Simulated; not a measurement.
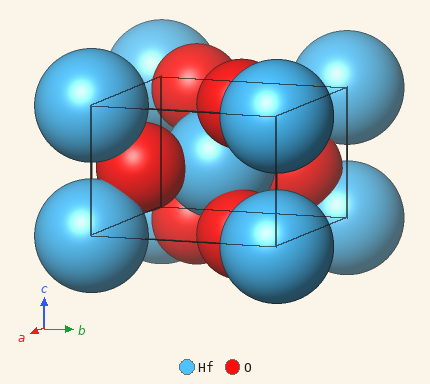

This space-filling model is shown slightly off an axis. One simulation cell is outlined, and atoms on its boundary appear in each equivalent place.

Input deck:
```yaml
crystal:
  lattice:
    - [4.8382036322, 0.0, 0.0]
    - [0.0, 4.8382036322, 0.0]
    - [0.0, 0.0, 3.2203479185]
  atoms:
    - { symbol: Hf, position: [0.0, 0.0, 0.0] }
    - { symbol: Hf, position: [0.5, 0.5, 0.5] }
    - { symbol: O, position: [0.1949191829, 0.8050808171, 0.4068423637] }
    - { symbol: O, position: [0.3050808171, 0.3050808171, 0.0] }
    - { symbol: O, position: [0.6949191829, 0.6949191829, 0.0] }
    - { symbol: O, position: [0.8050808171, 0.1949191829, 0.5] }
basis:
  ecutwfc: 500
kpoints:
  mp_grid: { grid: [6, 6, 8] }
hamiltonian:
  xc: r2scan
scf:
  occupations: { method: gaussian, width: 0.05 }
output:
  forces: true
  stress: true
  eigenvalues: true
```
Run as:
```sh
dft run input.yaml --threads 2 --pin off --max-ram 5120MiB --backend cpu --events-out ev --progress --plain --runs-dir out
```

Calculation details: DFT r2SCAN, scalar-relativistic, plane waves, PAW; E_cut = 500 eV, a 6×6×8 mesh of k-points, Gaussian smearing of 0.05 eV, no spin polarisation.

Does it come out as a metal, or with a gap?

An insulator at this level, with a gap of 4.60 eV on the k-mesh (the true edges may lie between mesh points, so the gap can be somewhat smaller).

What pressure does the calculation give for this cell?

The computed pressure is 3.8 GPa (compressed: it would expand). The stress isn't hydrostatic: its largest component is 6.0 GPa in size.

Starting structure: a structure listed in the Materials Project. The cell was then strained or its atoms displaced on purpose. It was the input of a calculation with the program.

At this level of theory the run's own cell isn't at rest (force components up to 3.5 eV/Å), so its distances can differ from those at equilibrium, the more so the softer the solid.

The r2SCAN single point behind this (6 atoms in its input) took 39 s of wall time on 2 threads of Arm Neoverse V2, with a peak memory of 0.61 GiB. The host was shared with other jobs. The program was a development build.
